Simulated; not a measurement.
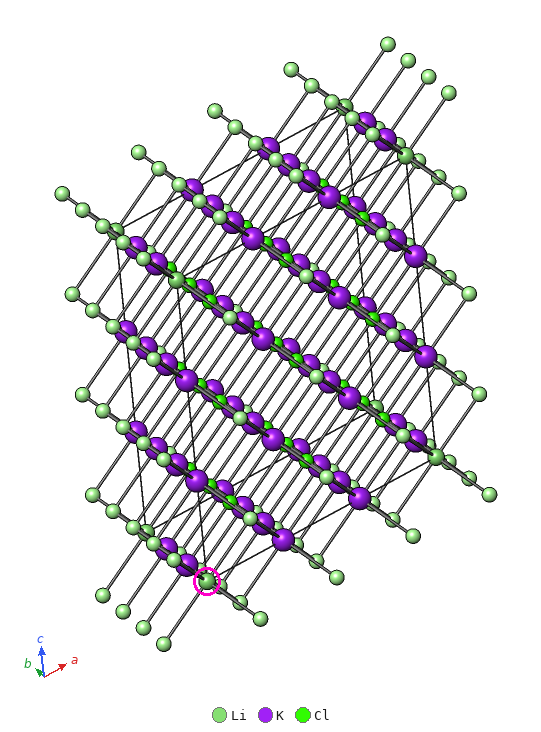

The figure gives a ball-and-stick picture of the atoms, viewed slightly off an axis. The edges of the simulation cell are marked. Bonded atoms from the next cells complete the picture, in fainter colours.

The composition is K26LiCl27.

Describe the coordination of K.

Each K has six Cl in an octahedral arrangement.

What is the environment of the ringed atom?

It is the only lithium atom in the cell, bonded to six Cl in an octahedral arrangement.

What kind of network do the bonds form?

The bonds build a three-dimensional framework.

State the coordination numbers.

As the bonds are drawn, the neighbour counts come to Cl 6.

The model was built from a structure as deposited in the Crystallography Open Database, repeated into a supercell with a point defect put in. Earlier steps of the study may have refined or changed the cell and positions. A calculation with the program used it as input.

Timing: a run of the calculation behind this (54 atoms in its input) needed 26 s of wall time on 4 threads of Intel Xeon Platinum 8488C (Sapphire Rapids), with a peak memory of 5.8 GiB. The host was shared, so the time is rough. The program was a development build.
